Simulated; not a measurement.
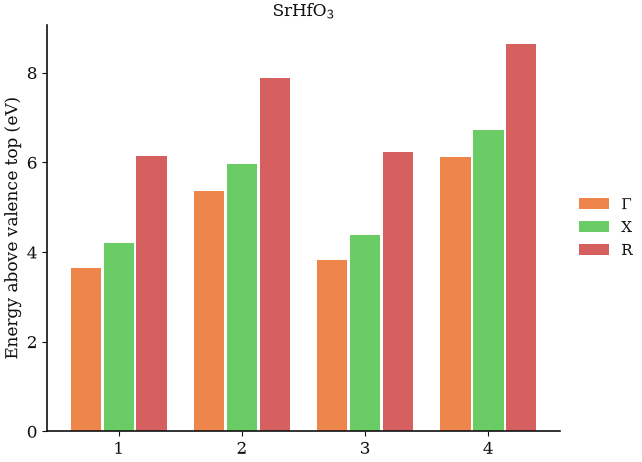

Lowest conduction level at each named k point, counted from the valence-band top at R, by several methods on one cell of cubic perovskite-type SrHfO3, space group Pm-3m (No. 221), 5 atoms in the cell, relaxed with r2SCAN; cubic a = 4.118 Å. All runs are without spin-orbit coupling and carry no moments. The cell is at 4 GPa in PBE.

**Which column is which method? They are HSE06, PBE, LDA and PBE0.**

1 is LDA; 2 is HSE06; 3 is PBE; 4 is PBE0.

| method | program | Γ (eV) | X (eV) | R (eV) |
| --- | --- | --- | --- | --- |
| LDA | unnamed code | 3.64 | 4.20 | 6.15 |
| PBE | unnamed code | 3.82 | 4.39 | 6.23 |
| HSE06 | unnamed code | 5.36 | 5.97 | 7.88 |
| PBE0 | unnamed code | 6.11 | 6.73 | 8.64 |

**Does HSE06 shift these levels rigidly from PBE?**

The shifts are +1.54 eV at Γ, +1.58 eV at X and +1.65 eV at R, and at points that aren't plotted +1.75 eV (M): over the named points that both runs hold, a spread of 0.21 eV on a mean of 1.63 eV, so one shift describes them only roughly.

Settings. LDA: built-in PAW set, 6×6×6 k mesh, 420 eV cutoff, fixed occupations. PBE: built-in PAW set, 6×6×6 k mesh, 420 eV cutoff, Fermi-Dirac smearing of 0.02 eV. HSE06: built-in PAW set, 4×4×4 k mesh, 420 eV cutoff, fixed occupations. PBE0: built-in PAW set, 4×4×4 k mesh, 420 eV cutoff, fixed occupations.

These are four of the 6 methods that were run on this cell. Spin-orbit coupling is left out, which matters for Hf. SrHfO3 is cubic only at high temperature; at room temperature it is distorted. LDA, HSE06 and PBE0: the PAW data sets were made with another functional. LDA, GGA and most meta-GGA functionals understate gaps.

Wall times with 5 atoms in the input: LDA single point, 1.6 s on 2 threads; PBE band structure, 2.3 s on 2 threads; PBE0 single point, 51 s on one NVIDIA H100 GPU, with 2 threads; HSE06 single point, 55 s on one NVIDIA H100 GPU, with 2 threads. They ran on 2 threads of AMD EPYC 7R13 (Zen 3), plus one NVIDIA H100 GPU for 2 of the runs. This isn't a like-for-like benchmark. The hosts were shared, so the times are rough. The program was a development build.
